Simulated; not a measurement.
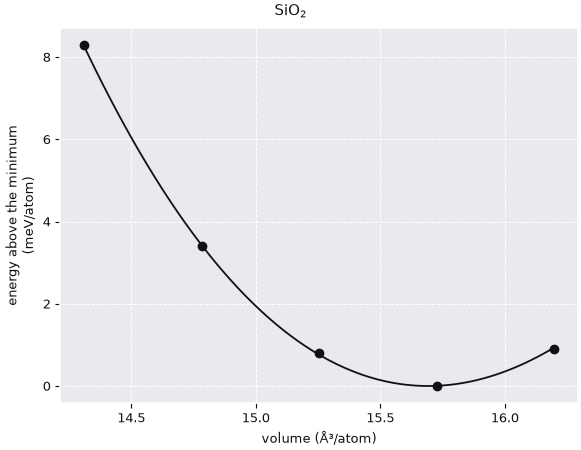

The figure shows the energy above the minimum against volume for SiO₂, space group C222_1 (No. 20).

The given structure:
```
Si O
1.0
     5.04701    0.00000   -0.02354
     0.00000    8.40414    0.00000
    -2.50301    0.00000    4.46072
Si O
4 8
Direct
  0.59370 0.93855 0.32892
  0.40630 0.43855 0.67108
  0.26458 0.06395 0.67074
  0.73542 0.56395 0.32926
  0.90389 0.04064 0.43480
  0.09611 0.54064 0.56520
  0.33563 0.00117 0.99977
  0.53112 0.46194 0.43524
  0.34314 0.25125 0.68639
  0.66437 0.50117 0.00023
  0.46888 0.96194 0.56476
  0.65686 0.75125 0.31361
```

Calculation: third-order Birch-Murnaghan fit to density functional energies at scaled volumes of the given relaxed cell, shape and atoms relaxed at each volume; energies count from the fitted minimum; plane waves with PAW datasets, Γ-centred k mesh. Level: PBE, no spin polarisation.

wave cutoff 420 eV; k mesh 6×4×6; occupations Gaussian; smearing width 0.02 eV.

From this curve and the settings, what does the calculation give for the pressure and gap on the k mesh at the same points?

The pressure falls from 2.07 GPa at volume 14.310 Å³/atom to −0.60 GPa at 16.198 Å³/atom, and changes sign near 15.70 Å³/atom. The gap on the k mesh stays open and runs from 5.691 eV at volume 14.310 Å³/atom to 5.457 eV at 16.198 Å³/atom.

| volume (Å³/atom) | pressure (GPa) | gap on the k mesh (eV) |
| --- | --- | --- |
| 14.310 | 2.07 | 5.691 |
| 14.782 | 1.27 | 5.640 |
| 15.254 | 0.59 | 5.579 |
| 15.726 | −0.03 | 5.513 |
| 16.198 | −0.60 | 5.457 |

Wall time of the runs with 12 atoms in the input, where recorded: PBE fixed-volume relaxation (4 runs), 80 to 92 s each on 2 threads of Intel Xeon at 2.6 GHz (Ice Lake); PBE cell relaxation, 8.7 min on 2 threads of Arm Neoverse V2. Launch command: `dft run input.yaml --threads 2 --pin off --max-ram 5120MiB --backend cpu --events-out ev --progress --plain --runs-dir out`. This isn't a like-for-like benchmark. The hosts were shared, so the times are rough. The program was a development build.
